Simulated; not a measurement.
## NbH₂: a changed input and its effect

System: NbH₂ (3 atoms in the cell).
Method of the first run: DFT, r2SCAN, plane waves, PAW, no spin polarisation.

The structure derives from an entry of the Crystallography Open Database. Text and figures count atoms from 1; the logs count them from 0 in places.

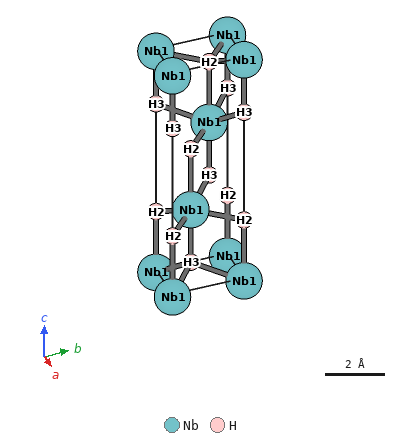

Fig. 1: The structure as given in the input (ball-and-stick view of the cell 3 times as large as that of the calculation, set on its symmetry axes, seen slightly off an axis; atoms are numbered from 1 in the order of the input).

## Input, the first run
```yaml
crystal:
  lattice:
    - [0.0, 2.2815, 2.2815]
    - [2.2815, 0.0, 2.2815]
    - [2.2815, 2.2815, 0.0]
  atoms:
    - { symbol: Nb, position: [0.0375, -0.0125, -0.0125] }
    - { symbol: H, position: [0.2125, 0.2625, 0.2625] }
    - { symbol: H, position: [0.75, 0.75, 0.75] }
kpoints:
  mp_grid: { grid: [11, 11, 11] }
scf:
  occupations: { method: fermi_dirac, width: 0.05 }
  eigensolver: { kind: davidson }
hamiltonian:
  xc: r2scan
  pseudopotentials: { kind: paw }
output:
  forces: true
  stress: true
  eigenvalues: true
  efg: { contact_densities: true }
  populations: true
```

Command:
```bash
dft run input.yaml --threads 1 --pin off --max-ram 3072MiB --backend cpu --events-out ev --progress --plain --runs-dir out
```

Hardware: 1 thread of Intel Xeon (Granite Rapids), 16 GiB of memory available, shared host.

## Output, shortened to warnings, some set-up lines, iterations and results (the first run)
```
Basis set: ecut = 500 eV, 609 PW (Γ), exchange–correlation on 96×96×96 points (64 copies of the dense FFT grid, shifted against one another)
Symmetry: 6 space group operations
k-points: 146 of 1331 (time reversal used)
Initial density: superposition of atomic densities (neutral atoms: chi_scale 0, normalization atom), corrected by the library's trained network
[...]
SCF iter   1: F=—  HF=-4596.257403 eV  |F-HF|=—  |Δ(HF+E_count)|=         —  Δρ=8.74e-3  dr2=1.11e-2  dr2_τ=1.99e-2  ethr=1.77e-3  ⟨swp⟩=6.3  Hψ=7210  notcnv=0
SCF iter   2: F=—  HF=-4596.251662 eV  |F-HF|=—  |Δ(HF+E_count)|=   5.74e-3  Δρ=5.16e-3  dr2=3.48e-3  dr2_τ=1.62e-4  ethr=7.42e-5  ⟨swp⟩=3.3  Hψ=4230  notcnv=0  defer=23
SCF iter   3: F=—  HF=-4596.251485 eV  |F-HF|=—  |Δ(HF+E_count)|=   1.77e-4  Δρ=7.61e-4  dr2=9.28e-5  dr2_τ=1.73e-5  ethr=6.13e-7  ⟨swp⟩=2.8  Hψ=7422  notcnv=0
SCF iter   4: F=—  HF=-4596.251509 eV  |F-HF|=—  |Δ(HF+E_count)|=   2.40e-5  Δρ=2.26e-4  dr2=5.41e-6  dr2_τ=1.31e-6  ethr=6.13e-7  ⟨swp⟩=2.8  Hψ=3089  notcnv=0
SCF iter   5: F=—  HF=-4596.251519 eV  |F-HF|=—  |Δ(HF+E_count)|=   9.51e-6  Δρ=5.32e-5  dr2=4.61e-7  dr2_τ=1.44e-7  ethr=3.61e-8  ⟨swp⟩=3.4  Hψ=3939  notcnv=0
SCF iter   6: F=-4596.251519 eV  HF=-4596.251519 eV  |F-HF|=2.88e-8  |Δ(HF+E_count)|=   2.98e-7  Δρ=1.39e-5  dr2=3.25e-8  dr2_τ=8.83e-9  ethr=3.07e-9  ⟨swp⟩=3.0  Hψ=3575  …
SCF 1 converged in 6 iterations: F = -4596.251519 eV  dr2 = 3.25e-8
  Residual-converged pass: ⟨swp⟩=3.0  Hψ=3880  notcnv=0  max |occ|·‖R‖ = 6.6e-6 eV (tolerance 6.7e-6 eV)  dr2=3.28e-8  dr2_τ=8.51e-9  dr2_onsite=1.85e-9  max |Δocc| = 6.3e-10
SCF converged after 6 iterations
Free energy (F): -4596.251519 eV
Harris-Foulkes:  -4596.251519 eV  (|F-HF|=2.88e-8)
Internal energy: -4596.243406 eV  (E = F + TS)
E sigma→0 (E₀):  -4596.247462 eV
Entropy (-TS):   -0.008113 eV (-2.704 meV/atom)
Fermi energy:    15.270744 eV
--- Per-component energies (eV) ---
  E_band       = -116.335977
  E_kinetic    = 423.042497
  E_local      = -806.276383  (includes V_loc(G=0)·N_el)
  E_nonlocal   = 122.264257
  E_hartree    = 250.658681
  E_xc         = -188.836991
  E_vxc        = -263.445403  (∫ρ·V_xc dr)
  E_paw        = -3091.252457  (= ΣΔE_a)
  E_vpaw       = -109.299473  (= ΣTr[D̂ρ^β])
  E_aug_tail   = -0.000816  (compensation charges beyond the density's cutoff)
  E_vtau       = 16.059816  (kinetic-family band-sum trace: ∫τ·v_τ [+ j·A + Jᵃ·Aᵃ] dr)
  E_ewald      = -1305.649764
  E_core_change = -0.192431  (= ΣΔE_core)
  E_smearing   = -0.008113  (= −TS)
  E_closure    = 0.000000  (closes the sum)
  Σ components = -4596.251519   (vs F -4596.251519, Δ=0.00e0)
--- Forces (eV/Å), atoms counted from 1 ---
  atom   1  Nb     0.59555985    -0.59555985    -0.59555985
  atom   2  H     -0.34298979     0.34298979     0.34298979
  atom   3  H     -0.25241535     0.25241535     0.25241535
  max |Σ_I F_I| component: 1.55e-4 eV/Å
--- Stress (GPa, compression-positive) ---
       -0.544253       0.461057       0.461057
        0.461057      -0.544253      -0.461057
        0.461057      -0.461057      -0.544253
  P = ⅓ Tr σ = -0.5443 GPa (-5.443 kbar)
--- PAW observables at the nuclei: V_zz in 10²¹ V/m², potentials from the cell's mean, atoms counted from 1 ---
  atom   1  Nb V_zz =    +1.442708   η = 0.0000   by run symmetry: allowed
            electrostatic potential = -6139.916124 V   contact ρ = 540503.473505 e/Å³
  atom   2  H  V_zz =    -0.524816   η = 0.0000   by run symmetry: allowed
            electrostatic potential = -49.844227 V   contact ρ = 2.980157 e/Å³
  atom   3  H  V_zz =    +0.320754   η = 0.0000   by run symmetry: allowed
            electrostatic potential = -49.815681 V   contact ρ = 2.960880 e/Å³
--- Löwdin populations: 3 sites ---
  site symbol       q [e]
     0     Nb     12.7461
     1      H      1.1021
     2      H      1.1033
  spilling = 0.003239 (of n_electrons = 15.000000)
```

For the second run the input was changed thus:
```diff
-  occupations: { method: fermi_dirac, width: 0.05 }
-  eigensolver: { kind: davidson }
+  occupations: { method: cold, width: 0.001 }
+  mixing: { preconditioner: resta }
```

Predict how the results change.

The energy of the second run (smearing taken to zero) is 0.07 meV per atom higher, which comes mainly from the change of smearing; a solver setting shouldn't move a converged energy. The number of SCF iterations is the same.

## Output, shortened to warnings, some set-up lines, iterations and results (the second run)
```
Basis set: ecut = 500 eV, 609 PW (Γ), exchange–correlation on 96×96×96 points (64 copies of the dense FFT grid, shifted against one another)
Symmetry: 6 space group operations
k-points: 146 of 1331 (time reversal used)
Initial density: superposition of atomic densities (neutral atoms: chi_scale 0, normalization atom), corrected by the library's trained network
[...]
SCF iter   1: F=—  HF=-4596.253076 eV  |F-HF|=—  |Δ(HF+E_count)|=         —  Δρ=8.74e-3  dr2=1.10e-2  dr2_τ=1.97e-2  ethr=1.77e-3  ⟨swp⟩=6.1  Hψ=10139  notcnv=0
SCF iter   2: F=—  HF=-4596.247185 eV  |F-HF|=—  |Δ(HF+E_count)|=   5.89e-3  S|Δr|=    0.00e0  Δρ=4.76e-3  dr2=2.71e-3  dr2_τ=2.47e-4  ethr=7.32e-5  ⟨swp⟩=2.0  Hψ=4014  …
SCF iter   3: F=—  HF=-4596.247187 eV  |F-HF|=—  |Δ(HF+E_count)|=   1.26e-6  S|Δr|=    0.00e0  Δρ=5.63e-4  dr2=2.84e-5  dr2_τ=1.10e-5  ethr=1.81e-5  ⟨swp⟩=3.0  Hψ=3359  …
SCF iter   4: F=—  HF=-4596.247236 eV  |F-HF|=—  |Δ(HF+E_count)|=   4.95e-5  S|Δr|=    0.00e0  Δρ=2.09e-4  dr2=4.54e-6  dr2_τ=4.07e-7  ethr=1.89e-7  ⟨swp⟩=2.9  Hψ=3051  …
SCF iter   5: F=—  HF=-4596.247246 eV  |F-HF|=—  |Δ(HF+E_count)|=   1.02e-5  S|Δr|=    0.00e0  Δρ=3.85e-5  dr2=2.79e-7  dr2_τ=1.17e-8  ethr=3.03e-8  ⟨swp⟩=3.0  Hψ=3263  …
SCF iter   6: F=-4596.247247 eV  HF=-4596.247247 eV  |F-HF|=1.42e-8  |Δ(HF+E_count)|=   6.59e-7  S|Δr|=    0.00e0  Δρ=7.77e-6  dr2=1.31e-8  dr2_τ=5.49e-10  ethr=6.67e-10  …
SCF 1 converged in 6 iterations: F = -4596.247247 eV  dr2 = 1.31e-8
SCF converged after 6 iterations
Stability not checked: this state was not tested for a lower state beside it, because cold or Methfessel-Paxton smearing, or corrected tetrahedra, fill the levels in a way that the test cannot read (fill_not_monotonic; see scf.lower_state_search)
Free energy (F): -4596.247247 eV
Harris-Foulkes:  -4596.247247 eV  (|F-HF|=1.42e-8)
Internal energy: -4596.247248 eV  (E = F + TS)
E sigma→0 (E₀):  -4596.247247 eV
Entropy (-TS):   0.000001 eV (0.000 meV/atom)
Fermi energy:    15.265648 eV
--- Per-component energies (eV) ---
  E_band       = -116.348905
  E_kinetic    = 423.036397
  E_local      = -806.263738  (includes V_loc(G=0)·N_el)
  E_nonlocal   = 122.260571
  E_hartree    = 250.651063
  E_xc         = -188.837543
  E_vxc        = -263.446151  (∫ρ·V_xc dr)
  E_paw        = -3091.250988  (= ΣΔE_a)
  E_vpaw       = -109.297671  (= ΣTr[D̂ρ^β])
  E_aug_tail   = -0.000816  (compensation charges beyond the density's cutoff)
  E_vtau       = 16.059760  (kinetic-family band-sum trace: ∫τ·v_τ [+ j·A + Jᵃ·Aᵃ] dr)
  E_ewald      = -1305.649764
  E_core_change = -0.192431  (= ΣΔE_core)
  E_smearing   = 0.000001  (= −TS)
  E_closure    = 0.000000  (closes the sum)
  Σ components = -4596.247247   (vs F -4596.247247, Δ=0.00e0)
--- Forces (eV/Å), atoms counted from 1 ---
  atom   1  Nb     0.59377944    -0.59377944    -0.59377944
  atom   2  H     -0.33988623     0.33988623     0.33988623
  atom   3  H     -0.25390433     0.25390433     0.25390433
  max |Σ_I F_I| component: 1.11e-5 eV/Å
--- Stress (GPa, compression-positive) ---
       -0.579937       0.136879       0.136879
        0.136879      -0.579937      -0.136879
        0.136879      -0.136879      -0.579937
  P = ⅓ Tr σ = -0.5799 GPa (-5.799 kbar)
--- PAW observables at the nuclei: V_zz in 10²¹ V/m², potentials from the cell's mean, atoms counted from 1 ---
  atom   1  Nb V_zz =    +1.311515   η = 0.0000   by run symmetry: allowed
            electrostatic potential = -6139.914836 V   contact ρ = 540503.507694 e/Å³
  atom   2  H  V_zz =    -0.528787   η = 0.0000   by run symmetry: allowed
            electrostatic potential = -49.845277 V   contact ρ = 2.980614 e/Å³
  atom   3  H  V_zz =    +0.315361   η = 0.0000   by run symmetry: allowed
            electrostatic potential = -49.815632 V   contact ρ = 2.960476 e/Å³
--- Löwdin populations: 3 sites ---
  site symbol       q [e]
     0     Nb     12.7462
     1      H      1.1021
     2      H      1.1031
  spilling = 0.003234 (of n_electrons = 15.000000)
```

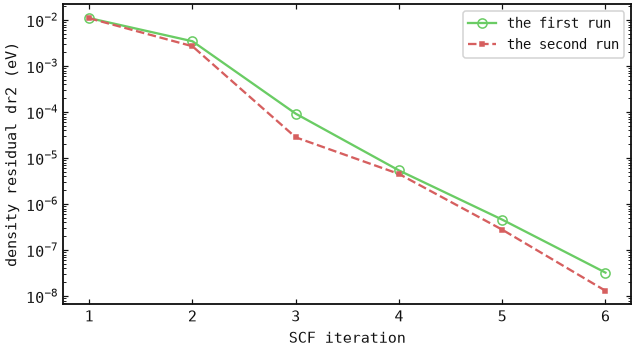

Fig. 2: Convergence of the two runs: density residual dr2 against the SCF iteration. The first run takes 6 iterations in all, and the second run takes 6.

## The two runs side by side

| quantity | the first run | the second run |
| --- | --- | --- |
| outcome | converged | converged |
| free energy per atom (eV) | −1532.0838 | −1532.0824 |
| energy per atom, smearing taken to zero (eV) | −1532.0825 | −1532.0824 |
| pressure (GPa) | −0.54 | −0.58 |
| largest force (eV/Å) | 1.032 | 1.028 |
| SCF iterations | 6 | 6 |
| irreducible k-points | 146 | 146 |
| plane waves at Γ | 609 | 609 |
| wall time (shared host) | 6.2 s | 6.2 s |

For both runs: Warnings: the field gradients leave out spin–orbit coupling.
